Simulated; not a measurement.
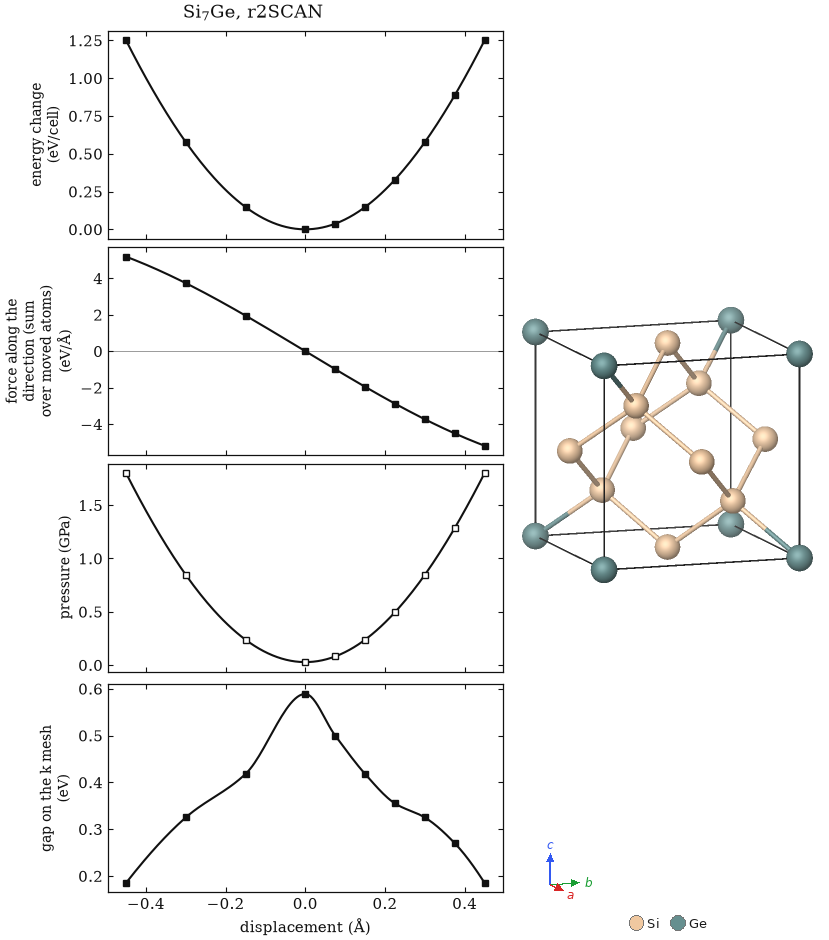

How it was computed, with an electronic-structure code: one atom of a crystal moved along a line, all else fixed, by plane-wave density functional theory with PAW datasets, free energies less that of the undisturbed cell, pressure positive in compression; scalar-relativistic. Level: r2SCAN, no spin polarisation.

wave cutoff 500 eV; k mesh 6×6×6; occupations Gaussian; smearing width 0.05 eV; k shift (0, 0, 0) (mesh steps); start relaxed; moved atom 8; direction (0, 0, 1) (Cartesian unit vector).

The given structure:
```
CELL_PARAMETERS angstrom
5.46797 0.00000 0.00000
0.00000 5.46797 0.00000
0.00000 0.00000 5.46797
ATOMIC_POSITIONS crystal
Si 0.25243 0.25243 0.25243
Si 0.00000 0.50000 0.50000
Si 0.50000 0.50000 0.00000
Si 0.50000 0.00000 0.50000
Si 0.74757 0.25243 0.74757
Si 0.74757 0.74757 0.25243
Si 0.25243 0.74757 0.74757
Ge 0.00000 0.00000 0.00000
```

Figure. Energy change, force along the direction (sum over moved atoms), pressure and gap on the k mesh against displacement for Si₇Ge, space group P-43m (No. 215). The cell is drawn beside the plot.

The points at displacement −0.3, 0.15 and 0.45 follow from computed ones by symmetry.

The energy rises on both sides of the starting structure, which is therefore the lowest of these points. The energy change is 1.25 eV/cell at displacement −0.450 Å and 1.25 eV/cell at 0.450 Å; the lowest computed point is at displacement 0.000 Å (0.00 eV/cell), in a single well. The force along the direction (sum over moved atoms) falls from 5.2 eV/Å at displacement −0.450 Å to −5.2 eV/Å at 0.450 Å, and changes sign near 0.00 Å. The pressure goes from 1.802 GPa at displacement −0.450 Å to 1.802 GPa at 0.450 Å, not monotonically, with a low of 0.028 GPa at 0.000 Å. The gap on the k mesh stays open and runs from 0.185 eV at displacement −0.450 Å to 0.185 eV at 0.450 Å, with its largest value, 0.589 eV, at 0.000 Å.

Cost: 7 of the runs behind this (r2SCAN single point; inputs of 8 atoms) took 11 to 20 s of wall time each (median 14 s), on 2 threads of virtual AMD Turin (Zen 5). Launch command: `dft run input.yaml --threads 2 --pin off --max-ram 5120MiB --backend cpu --events-out ev --progress --plain --runs-dir out`. The hosts were shared with other jobs. The program was a development build.
